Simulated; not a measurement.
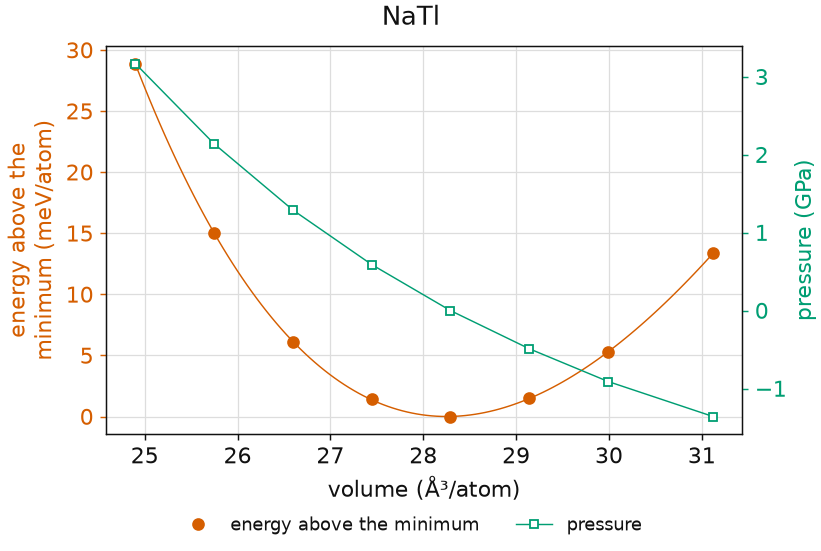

The picture above shows the energy above the minimum and pressure against volume for NaTl, space group Fd-3m (No. 227).

Cell as given: a = 5.429 Å, b = 5.429 Å, c = 5.429 Å, α = 60.00°, β = 60.00°, γ = 60.00°; 4 atoms.

Calculation: third-order Birch-Murnaghan fit to density functional energies at scaled volumes of the given relaxed cell, shape and atoms relaxed at each volume (as far as symmetry leaves them free); energies count from the fitted minimum; plane waves with PAW datasets, Γ-centred k mesh. Level: PBE, no spin polarisation.

wave cutoff 420 eV; k mesh 10×10×10; occupations Gaussian; smearing width 0.1 eV.

> What equilibrium volume and bulk modulus follow from the curve?

A third-order Birch–Murnaghan fit gives V0 = 28.25 Å³/atom, B0 = 17.9 GPa and B′ = 5.2.

> Read off the course of the pressure.

It falls from 3.17 GPa at volume 24.898 Å³/atom to −1.36 GPa at 31.123 Å³/atom, and changes sign near 28.3 Å³/atom.

Wall time of the runs with 4 atoms in the input, where recorded: PBE single point (7 runs), 14 to 19 s each; PBE cell relaxation, 33 s. They ran on one thread of Intel Xeon at 2.5 GHz (Skylake/Cascade Lake). Each time covers all that its run computed. The hosts were shared, and the program was a development build.
